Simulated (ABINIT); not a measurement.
## Run report: Ti, geometry relaxation (part 1 of 2)

Ti (Im-3m, 1 atom in the cell), computed with Kohn-Sham DFT of a periodic cell, PBEsol, PseudoDojo NC SR PBEsol v0.4.1 standard, no spin polarisation (ABINIT 10.8.3).

The structure derives from an entry of the Crystallography Open Database.

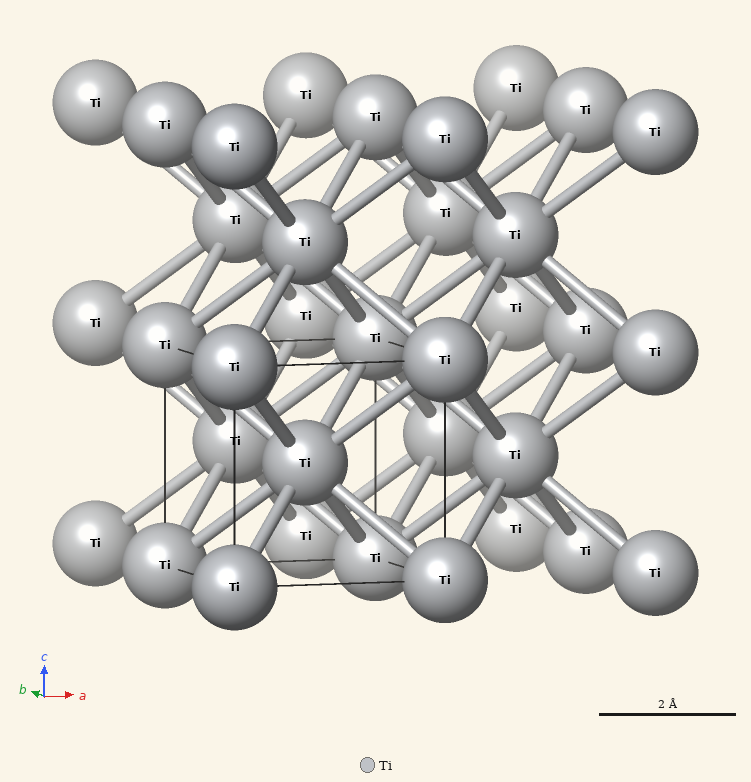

The starting structure (ball-and-stick view of the cell 2 times as large as that of the calculation, set on its symmetry axes, repeated 2 × 2 × 2, seen slightly off an axis). An atom can appear more than once, as a periodic image.

Summary:

```json
{"quantity": "outcome", "value": "converged"}
{"quantity": "space group (tolerance 0.01 Å)", "value": "Im-3m (229)"}
{"quantity": "electrons treated", "value": "12"}
{"quantity": "free energy", "value": "−1613.5644 eV"}
{"quantity": "Fermi energy", "value": "10.178 eV"}
{"quantity": "gap on the k-point mesh", "value": "none (metallic)"}
{"quantity": "pressure", "value": "0.00 GPa"}
{"quantity": "final volume", "value": "16.56 Å³"}
{"quantity": "largest force (length of the vector) at the end", "value": "under 0.001 eV/Å"}
{"quantity": "final cell", "value": "a = 2.781 Å, b = 2.781 Å, c = 2.781 Å, α = 109.47°, β = 109.47°, γ = 109.47°"}
{"quantity": "hardware", "value": "4 threads of Intel Xeon (Granite Rapids), 32 GiB of memory available, shared host"}
```

Input file:
```
pp_dirpath "./"
pseudos "Ti.upf"

acell 2.8422953752 2.8422953752 2.8422953752 Angstrom
rprim
    -0.5773502692     0.5773502692     0.5773502692
     0.5773502692    -0.5773502692     0.5773502692
     0.5773502692     0.5773502692    -0.5773502692
ntypat 1
znucl 22
natom 1
typat 1
chkprim 0
chksymtnons 0
tolsym 1.0e-6
xred
            0.0            0.0            0.0

ecut 42.0
ecutsm 0.5

kptopt 1
ngkpt 8 8 8
nshiftk 1
shiftk 0.0 0.0 0.0

ixc -116133

nband 10
occopt 3
tsmear 0.05 eV

nstep 80
tolvrs 1.0e-12

iomode 3
prteig 0
prtebands 0
prtwf 0
prtden 0

ionmov 2
optcell 2
ntime 50
tolmxf 2.0e-5
dilatmx 1.08
```

Command:
```bash
mpirun --bind-to none -np 4 abinit run.abi > log 2>&1
```

What the program printed:
```
.Version 10.8.3 of ABINIT
 Symmetries : space group Im -3 m (#229); Bravais cI (body-center cubic)
================================================================================
 Values of the parameters that define the memory need of the present run
     intxc =       0    ionmov =       2      iscf =       7    lmnmax =       6
     lnmax =       6     mgfft =      36  mpssoang =       3    mqgrid =    3001
     natom =       1  nloc_mem =       1    nspden =       1   nspinor =       1
    nsppol =       1      nsym =      48    n1xccc =    2501    ntypat =       1
    occopt =       3   xclevel =       2
       mpw =        1974          nfft =       46656          nkpt =          29
================================================================================
================================================================================

--------------------------------------------------------------------------------
------------- Echo of variables that govern the present computation ------------
--------------------------------------------------------------------------------
 -outvars: echo values of preprocessed input variables --------
            acell      5.3711598281E+00  5.3711598281E+00  5.3711598281E+00 Bohr
              amu      4.78800000E+01
          chkprim           0
      chksymtnons           0
          dilatmx      1.08000000E+00
             ecut      4.20000000E+01 Hartree
           ecutsm      5.00000000E-01 Hartree
           ionmov           2
              ixc     -116133
         kptrlatt        8    0    0      0    8    0      0    0    8
          kptrlen      4.29692786E+01
            natom           1
            nband          10
            ngfft          36      36      36
             nkpt          29
            nstep          80
             nsym          48
            ntime          50
           ntypat           1
           occopt           3
          optcell           2
           prtden           0
        prtebands           0
           prteig           0
            prtwf           0
            rprim     -5.7735026920E-01  5.7735026920E-01  5.7735026920E-01
                       5.7735026920E-01 -5.7735026920E-01  5.7735026920E-01
                       5.7735026920E-01  5.7735026920E-01 -5.7735026920E-01
          spgroup         229
           tolmxf      2.00000000E-05
           tolsym      1.00000000E-06
           tolvrs      1.00000000E-12
           tsmear      1.83746611E-03 Hartree
            typat      1
            znucl       22.00000

================================================================================

 chkinp: Checking input parameters for consistency.

================================================================================
== DATASET  1 ==================================================================

--- !DatasetInfo
iteration_state: {dtset: 1, }
dimensions: {natom: 1, nkpt: 29, mband: 10, nsppol: 1, nspinor: 1, nspden: 1, mpw: 1974, }
cutoff_energies: {ecut:  42.0, pawecutdg:  -1.0, }
electrons: {nelect:   1.20000000E+01, charge:   0.00000000E+00, occopt:   3.00000000E+00, tsmear:   1.83746611E-03, }
meta: {optdriver: 0, ionmov: 2, optcell: 2, iscf: 7, paral_kgb: 0, }
...

 Real(R)+Recip(G) space primitive vectors, cartesian coordinates (Bohr,Bohr^-1):
 R(1)= -3.1010406  3.1010406  3.1010406  G(1)=  0.0000000  0.1612362  0.1612362
 R(2)=  3.1010406 -3.1010406  3.1010406  G(2)=  0.1612362  0.0000000  0.1612362
 R(3)=  3.1010406  3.1010406 -3.1010406  G(3)=  0.1612362  0.1612362  0.0000000
 Unit cell volume ucvol=  1.1928404E+02 bohr^3
 Angles (23,13,12)=  1.09471221E+02  1.09471221E+02  1.09471221E+02 degrees

 getcut: wavevector=  0.0000  0.0000  0.0000  ngfft=  36  36  36
         ecut(hartree)=     48.989   => boxcut(ratio)=   2.12726

--- Pseudopotential description ------------------------------------------------
- pspini: atom type   1  psp file is ./Ti.upf
  22.00000  12.00000  180301                  znucl, zion, pspdat
12 -116133 2 -1 1586                          pspcod,pspxc,lmax,lloc,mmax
     nproj     2     2     2

   1.77230422E+02                                ecore*ucvol(ha*bohr**3)
--------------------------------------------------------------------------------

================================================================================

=== [ionmov= 2] Broyden-Fletcher-Goldfarb-Shanno method (forces)
================================================================================

--- Iteration: ( 1/50) Internal Cycle: (1/1)
--------------------------------------------------------------------------------

---SELF-CONSISTENT-FIELD CONVERGENCE--------------------------------------------

--- !BeginCycle
iteration_state: {dtset: 1, itime: 1, icycle: 1, }
solver: {iscf: 7, nstep: 80, nline: 4, wfoptalg: 0, }
tolerances: {tolvrs: 1.00E-12, }
...

     iter   Etot(hartree)      deltaE(h)  residm     vres2
 ETOT  1  -59.251865819818    -5.925E+01 2.994E-01 7.616E+01
 ETOT  2  -59.283779078303    -3.191E-02 9.796E-02 7.204E+01
 ETOT  3  -59.296441232773    -1.266E-02 4.908E-03 1.875E-01
 ETOT  4  -59.296478035774    -3.680E-05 1.238E-03 1.365E-02
 ETOT  5  -59.296480318158    -2.282E-06 4.729E-04 7.444E-06
 ETOT  6  -59.296480323119    -4.961E-09 2.336E-04 1.221E-08
 ETOT  7  -59.296480323170    -5.119E-11 8.248E-05 2.682E-09
 ETOT  8  -59.296480323170     3.553E-13 4.557E-05 9.098E-11
 ETOT  9  -59.296480323171    -6.821E-13 1.676E-05 2.704E-13

 At SCF step    9       vres2   =  2.70E-13 < tolvrs=  1.00E-12 =>converged.

 Cartesian components of stress tensor (hartree/bohr^3)
  sigma(1 1)=  2.31345482E-04  sigma(3 2)=  0.00000000E+00
  sigma(2 2)=  2.31345482E-04  sigma(3 1)=  0.00000000E+00
  sigma(3 3)=  2.31345482E-04  sigma(2 1)=  0.00000000E+00

--- !ResultsGS
iteration_state: {dtset: 1, itime: 1, icycle: 1, }
comment   : Summary of ground state results
lattice_vectors:
- [ -3.1010406,   3.1010406,   3.1010406, ]
- [  3.1010406,  -3.1010406,   3.1010406, ]
- [  3.1010406,   3.1010406,  -3.1010406, ]
lattice_lengths: [   5.37116,    5.37116,    5.37116, ]
lattice_angles: [109.471, 109.471, 109.471, ] # degrees, (23, 13, 12)
lattice_volume:   1.1928404E+02
convergence: {deltae: -6.821E-13, res2:  2.704E-13, residm:  1.676E-05, diffor: null, }
etotal    :  -5.92964803E+01
entropy   :   0.00000000E+00
fermie    :   3.45070043E-01
cartesian_stress_tensor: # hartree/bohr^3
- [  2.31345482E-04,   0.00000000E+00,   0.00000000E+00, ]
- [  0.00000000E+00,   2.31345482E-04,   0.00000000E+00, ]
- [  0.00000000E+00,   0.00000000E+00,   2.31345482E-04, ]
pressure_GPa:  -6.8064E+00
xred      :
- [  0.0000E+00,   0.0000E+00,   0.0000E+00, Ti]
cartesian_forces: # hartree/bohr
- [ -0.00000000E+00,  -0.00000000E+00,  -0.00000000E+00, ]
force_length_stats: {min:   0.00000000E+00, max:   0.00000000E+00, mean:   0.00000000E+00, }
...

 Integrated electronic density in atomic spheres:
 ------------------------------------------------
 Atom  Sphere_radius  Integrated_density
    1        2.00000          9.53482427

---OUTPUT-----------------------------------------------------------------------

 Cartesian coordinates (xcart) [bohr]
  0.00000000000000E+00  0.00000000000000E+00  0.00000000000000E+00
 Reduced coordinates (xred)
  0.00000000000000E+00  0.00000000000000E+00  0.00000000000000E+00
 Cartesian forces (fcart) [Ha/bohr]; max,rms= 0.00000E+00 0.00000E+00 (free atoms)
 -0.00000000000000E+00 -0.00000000000000E+00 -0.00000000000000E+00
 Gradient of E wrt nuclear positions in reduced coordinates (gred)
  0.00000000000000E+00  0.00000000000000E+00 -0.00000000000000E+00
 Scale of Primitive Cell (acell) [bohr]
  5.37115982806230E+00  5.37115982806230E+00  5.37115982806230E+00
 Real space primitive translations (rprimd) [bohr]
 -3.10104057264800E+00  3.10104057264800E+00  3.10104057264800E+00
  3.10104057264800E+00 -3.10104057264800E+00  3.10104057264800E+00
  3.10104057264800E+00  3.10104057264800E+00 -3.10104057264800E+00
 Unitary Cell Volume (ucvol) [Bohr^3]=  1.19284039122115E+02
 Angles (23,13,12)= [degrees]
  1.09471220634491E+02  1.09471220634491E+02  1.09471220634491E+02
 Lengths [Bohr]
  5.37115982815881E+00  5.37115982815881E+00  5.37115982815881E+00
 Stress tensor in cartesian coordinates (strten) [Ha/bohr^3]
  2.31345482076900E-04  0.00000000000000E+00  0.00000000000000E+00
  0.00000000000000E+00  2.31345482076904E-04  0.00000000000000E+00
  0.00000000000000E+00  0.00000000000000E+00  2.31345482076897E-04
 Total energy (etotal) [Ha]= -5.92964803231706E+01

--- Iteration: ( 2/50) Internal Cycle: (1/1)
--------------------------------------------------------------------------------

---SELF-CONSISTENT-FIELD CONVERGENCE--------------------------------------------

--- !BeginCycle
iteration_state: {dtset: 1, itime: 2, icycle: 1, }
solver: {iscf: 7, nstep: 80, nline: 4, wfoptalg: 0, }
tolerances: {tolvrs: 1.00E-12, }
...

     iter   Etot(hartree)      deltaE(h)  residm     vres2
 ETOT  1  -59.289538308380    -5.929E+01 8.829E-04 4.592E+01
 ETOT  2  -59.291945770190    -2.407E-03 2.569E-05 2.906E+01
 ETOT  3  -59.296964032706    -5.018E-03 2.078E-04 1.724E-02
 ETOT  4  -59.296968624628    -4.592E-06 5.928E-06 1.170E-04
 ETOT  5  -59.296968645259    -2.063E-08 2.827E-07 7.463E-07
 ETOT  6  -59.296968645502    -2.433E-10 1.535E-07 1.450E-08
 ETOT  7  -59.296968645503    -6.324E-13 6.106E-08 3.812E-11
 ETOT  8  -59.296968645503     1.990E-13 3.343E-08 7.799E-14

 At SCF step    8       vres2   =  7.80E-14 < tolvrs=  1.00E-12 =>converged.

 Cartesian components of stress tensor (hartree/bohr^3)
  sigma(1 1)=  1.63478959E-04  sigma(3 2)=  0.00000000E+00
  sigma(2 2)=  1.63478959E-04  sigma(3 1)=  0.00000000E+00
  sigma(3 3)=  1.63478959E-04  sigma(2 1)=  0.00000000E+00

--- !ResultsGS
iteration_state: {dtset: 1, itime: 2, icycle: 1, }
comment   : Summary of ground state results
lattice_vectors:
- [ -3.0795182,   3.0795182,   3.0795182, ]
- [  3.0795182,  -3.0795182,   3.0795182, ]
- [  3.0795182,   3.0795182,  -3.0795182, ]
lattice_lengths: [   5.33388,    5.33388,    5.33388, ]
lattice_angles: [109.471, 109.471, 109.471, ] # degrees, (23, 13, 12)
lattice_volume:   1.1681761E+02
convergence: {deltae:  1.990E-13, res2:  7.799E-14, residm:  3.343E-08, diffor: null, }
etotal    :  -5.92969686E+01
entropy   :   0.00000000E+00
fermie    :   3.54131040E-01
cartesian_stress_tensor: # hartree/bohr^3
- [  1.63478959E-04,   0.00000000E+00,   0.00000000E+00, ]
- [  0.00000000E+00,   1.63478959E-04,   0.00000000E+00, ]
- [  0.00000000E+00,   0.00000000E+00,   1.63478959E-04, ]
pressure_GPa:  -4.8097E+00
xred      :
- [  0.0000E+00,   0.0000E+00,   0.0000E+00, Ti]
cartesian_forces: # hartree/bohr
- [ -0.00000000E+00,  -0.00000000E+00,  -0.00000000E+00, ]
force_length_stats: {min:   0.00000000E+00, max:   0.00000000E+00, mean:   0.00000000E+00, }
...

 Integrated electronic density in atomic spheres:
 ------------------------------------------------
 Atom  Sphere_radius  Integrated_density
    1        2.00000          9.52205120

---OUTPUT-----------------------------------------------------------------------

 Cartesian coordinates (xcart) [bohr]
  0.00000000000000E+00  0.00000000000000E+00  0.00000000000000E+00
 Reduced coordinates (xred)
  0.00000000000000E+00  0.00000000000000E+00  0.00000000000000E+00
 Cartesian forces (fcart) [Ha/bohr]; max,rms= 0.00000E+00 0.00000E+00 (free atoms)
 -0.00000000000000E+00 -0.00000000000000E+00 -0.00000000000000E+00
 Gradient of E wrt nuclear positions in reduced coordinates (gred)
  0.00000000000000E+00  0.00000000000000E+00 -0.00000000000000E+00
 Scale of Primitive Cell (acell) [bohr]
  5.33388202136609E+00  5.33388202136609E+00  5.33388202136609E+00
 Real space primitive translations (rprimd) [bohr]
 -3.07951822086142E+00  3.07951822086142E+00  3.07951822086142E+00
  3.07951822086142E+00 -3.07951822086142E+00  3.07951822086142E+00
  3.07951822086142E+00  3.07951822086142E+00 -3.07951822086142E+00
 Unitary Cell Volume (ucvol) [Bohr^3]=  1.16817612382937E+02
 Angles (23,13,12)= [degrees]
  1.09471220634491E+02  1.09471220634491E+02  1.09471220634491E+02
 Lengths [Bohr]
  5.33388202136609E+00  5.33388202136609E+00  5.33388202136609E+00
 Stress tensor in cartesian coordinates (strten) [Ha/bohr^3]
  1.63478959362549E-04  0.00000000000000E+00  0.00000000000000E+00
  0.00000000000000E+00  1.63478959362553E-04  0.00000000000000E+00
  0.00000000000000E+00  0.00000000000000E+00  1.63478959362549E-04
 Total energy (etotal) [Ha]= -5.92969686455028E+01

 Difference of energy with previous step (new-old):
           Absolute (Ha)=-4.88322E-04
           Relative     =-8.23523E-06

--- Iteration: ( 3/50) Internal Cycle: (1/1)
```
